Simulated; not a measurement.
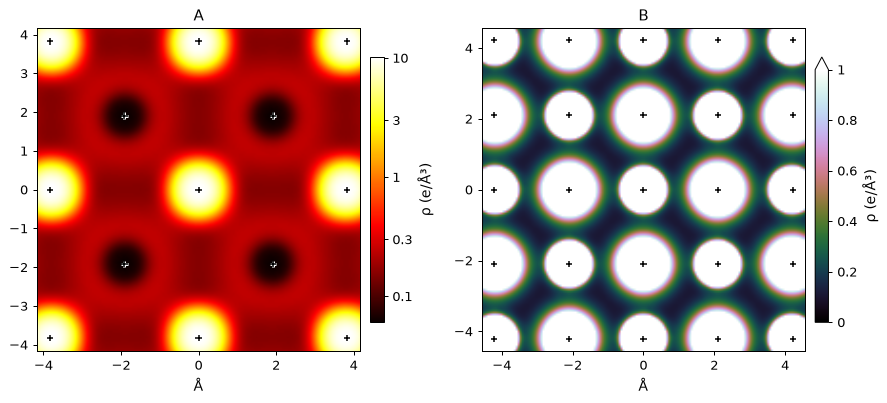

The valence electron density of 2 systems, each on a plane through atoms (crosses mark nuclei in the plane).

Method: DFT r2SCAN, scalar-relativistic, plane waves, PAW.

System 1: TiAl3, the (001) plane of the conventional cell. Space group I4/mmm; a cell that goes back to a database of computed crystals (as listed there, or changed since), not necessarily the ambient phase; computed without spin polarisation.

```yaml
crystal:
  lattice:
    - [3.82221, 0.00000, 0.00000]
    - [0.00000, 3.82221, 0.00000]
    - [0.00000, 0.00000, 8.56134]
  atoms:
    - { symbol: Ti, position: [0.00000, 0.00000, 0.00000] }
    - { symbol: Ti, position: [0.50000, 0.50000, 0.50000] }
    - { symbol: Al, position: [0.00000, 0.00000, 0.50000] }
    - { symbol: Al, position: [0.50000, 0.50000, 0.00000] }
    - { symbol: Al, position: [0.00000, 0.50000, 0.25000] }
    - { symbol: Al, position: [0.50000, 0.00000, 0.75000] }
    - { symbol: Al, position: [0.50000, 0.00000, 0.25000] }
    - { symbol: Al, position: [0.00000, 0.50000, 0.75000] }
```

System 2: MgO, the (100) plane of the conventional cell. Space group Fm-3m.

```yaml
crystal:
  lattice:
    - [4.21700, 0.00000, 0.00000]
    - [0.00000, 4.21700, 0.00000]
    - [0.00000, 0.00000, 4.21700]
  atoms:
    - { symbol: Mg, position: [0.00000, 0.00000, 0.00000] }
    - { symbol: Mg, position: [0.50000, 0.50000, 0.00000] }
    - { symbol: Mg, position: [0.50000, 0.00000, 0.50000] }
    - { symbol: Mg, position: [0.00000, 0.50000, 0.50000] }
    - { symbol: O, position: [0.50000, 0.00000, 0.00000] }
    - { symbol: O, position: [0.00000, 0.50000, 0.00000] }
    - { symbol: O, position: [0.00000, 0.00000, 0.50000] }
    - { symbol: O, position: [0.50000, 0.50000, 0.50000] }
```

Which map belongs to which system?

Answer. Panel A is system 1, TiAl3: the plane holds Ti and Al. Ti–Al (2.70 Å): the density is about 0.23 e/Å³ at the midpoint. Panel B is system 2, MgO: the plane holds Mg and O. Mg–O (2.11 Å): ρ is about 0.33 e/Å³ halfway.

Of two timed runs behind this (r2SCAN single point; inputs of 2 to 4 atoms), the shorter took 4.1 s of wall time and the longer 61 s, on one thread of Arm Neoverse N1 or Arm Neoverse V1. Launch command: `dft run input.yaml --threads 1 --pin off --max-ram 2560MiB --backend cpu --events-out ev --progress --plain --runs-dir out`. The hosts were shared, and the program was a development build.
